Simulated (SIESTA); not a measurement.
# LiH: 7 runs along one coordinate

System: LiH (2 atoms in the cell).
Method: Kohn-Sham DFT of a periodic cell, PBE, PseudoDojo 0.4 standard, converted to PSML, no spin polarisation (SIESTA 5.4.2).

The 7 runs differ only in the geometry, by an even scaling of the cell at fixed fractional positions. The structure derives from an entry of the Crystallography Open Database.

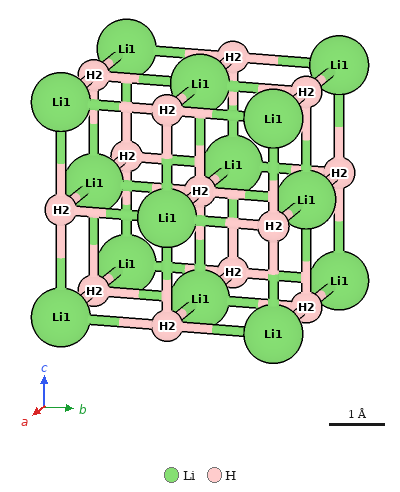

Figure 1. The structure of run 4 (ball-and-stick view of the cell 4 times as large as that of the calculation, set on its symmetry axes, seen slightly off an axis; atoms are numbered from 1 in the order of the input). An atom can appear more than once, as a periodic image.

**Input of run 4**
```
SystemName                      LiH
SystemLabel                     LiH
NumberOfSpecies                 2
NumberOfAtoms                   2
%block ChemicalSpeciesLabel
  1   3 Li
  2   1 H
%endblock ChemicalSpeciesLabel

LatticeConstant                 1.0 Ang
%block LatticeVectors
     0.0000000000     2.0367500000     2.0367500000
     2.0367500000     0.0000000000     2.0367500000
     2.0367500000     2.0367500000     0.0000000000
%endblock LatticeVectors
AtomicCoordinatesFormat         Fractional
%block AtomicCoordinatesAndAtomicSpecies
     0.0000000000     0.0000000000     0.0000000000  1  Li
     0.5000000000     0.5000000000     0.5000000000  2  H
%endblock AtomicCoordinatesAndAtomicSpecies

%block kgrid.MonkhorstPack
   11   0   0  0.0
    0  11   0  0.0
    0   0  11  0.0
%endblock kgrid.MonkhorstPack
XC.Functional                   GGA
XC.Authors                      PBE
PAO.BasisSize                   DZP
PAO.EnergyShift                 0.003 Ry
Mesh.Cutoff                     800 Ry
OccupationFunction              FD
ElectronicTemperature           0.05 eV
MaxSCFIterations                120
SCF.MustConverge                false
SCF.Mixer.Method                Pulay
SCF.Mixer.Weight                0.25
SCF.Mixer.History               8
SCF.DM.Tolerance                5.0e-05
SCF.H.Tolerance                 1.0e-03 eV
WriteForces                     true
Charge.Mulliken                 end
Charge.Hirshfeld                end
Charge.Voronoi                  end
SaveRho                         true
SaveElectrostaticPotential      true
%block PAO.PolarizationScheme
  Li non-perturbative
%endblock PAO.PolarizationScheme
%block PAO.Basis
  Li 3
  n=1 0 2
    2.782 0.000
  n=2 0 2
    9.500 0.000
  n=2 1 1
    9.500
%endblock PAO.Basis
```

Command:
```bash
siesta LiH.fdf > LiH.out 2>&1
```

Lattice vectors (Å) and fractional positions of run 4:
```
   0.000000    2.036750    2.036750
   2.036750    0.000000    2.036750
   2.036750    2.036750    0.000000
Li  0.000000  0.000000  0.000000
H   0.500000  0.500000  0.500000
```

Run 3 has the same physical settings and fractional positions; its lattice vectors (Å) are:
```
   0.000000    2.023080    2.023080
   2.023080    0.000000    2.023080
   2.023080    2.023080    0.000000
```

**Results, with one run withheld**

```csv
run,volume per atom (Å³),"free energy per atom, from the lowest run given (meV)",pressure (GPa),gap on the mesh (eV)
1,7.942,0.04,0.43,3.15
2,8.111,0.00,−0.33,3.16
3,8.280,?,?,?
4,8.449,2.34,−1.68,3.18
5,8.618,4.43,−2.27,3.19
6,8.787,7.09,−2.78,3.20
7,8.956,10.26,−3.22,3.20
```

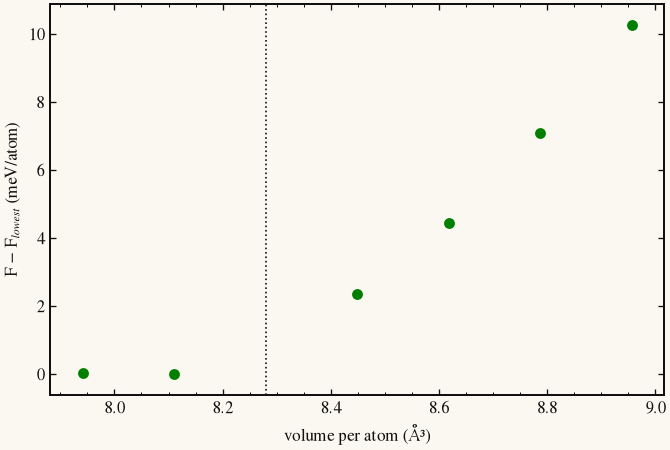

Figure 2. Free energy per atom of the runs given; the dotted line marks run 3.

Estimate the energy of run 3 from the others.

A cubic polynomial in V^(−2/3) (the Birch–Murnaghan form), fitted to the 6 runs given, misses them by at most 0.03 meV per atom. With x = V^(−2/3) − 0.24077 Å⁻², it reads F = 2.4831 − 587.47 x + 32907 x² + 83549 x³ (meV per atom). At run 3 it gives 0.81 meV per atom, and the run itself gives 0.74. The slope of the fit gives a pressure −dF/dV of −1.10 GPa there, and the run prints −1.04 GPa. The two needn't agree exactly: the fit is approximate, and the printed stress carries an error of its own. The fit has its minimum at 8.028 Å³ per atom, where V d²F/dV² gives 38.7 GPa: the bulk modulus at this level, since symmetry fixes the shape and the positions. The gap on the mesh goes, without turning, from 3.15 eV in run 1 to 3.20 eV in run 7; run 3 has 3.17 eV. These are gaps of this functional on this mesh, which can miss the band edges; they aren't the measured gap.

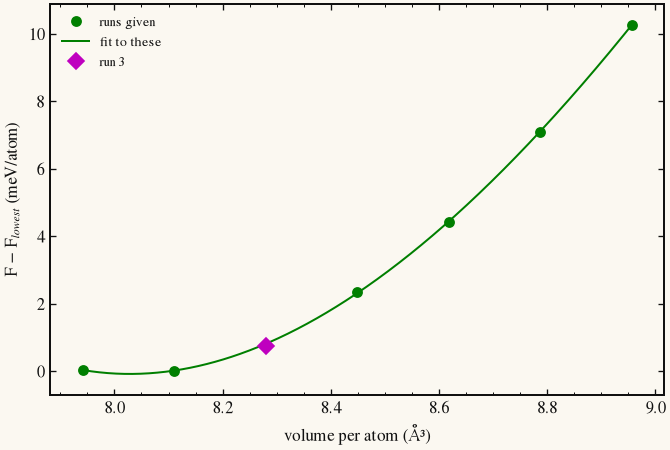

Figure 3. The fit and the withheld run.

**Some lines of the output (run 3)**
```
[...]
outcell: Cell volume (Ang**3)        :     16.5603
stepf: Fermi-Dirac step function
siesta: Etot    =      -212.534475
siesta: FreeEng =      -212.534475
        iscf     Eharris(eV)        E_KS(eV)     FreeEng(eV)     dDmax    Ef(eV) dHmax(eV)
siesta: E_KS(eV) =             -212.6130
siesta: E_KS - E_eggbox =      -212.6130
siesta: Etot    =      -212.613044
siesta: FreeEng =      -212.613044
siesta:         Fermi =      -8.643465
siesta: Cell volume =         16.560340 Ang**3
    Orbital volume contribution        =           2.028859 eV
```

Notes: Points of doubt noted for this run: mulliken charges of long orbitals. With a small basis of atomic orbitals these values can differ much from converged plane-wave results.

Run times: 7 timed runs behind this (PBE single point; inputs of 2 atoms) took 27 to 44 s of wall time each (median 38 s), on one thread of Arm Neoverse V1. The hosts were shared with other jobs.
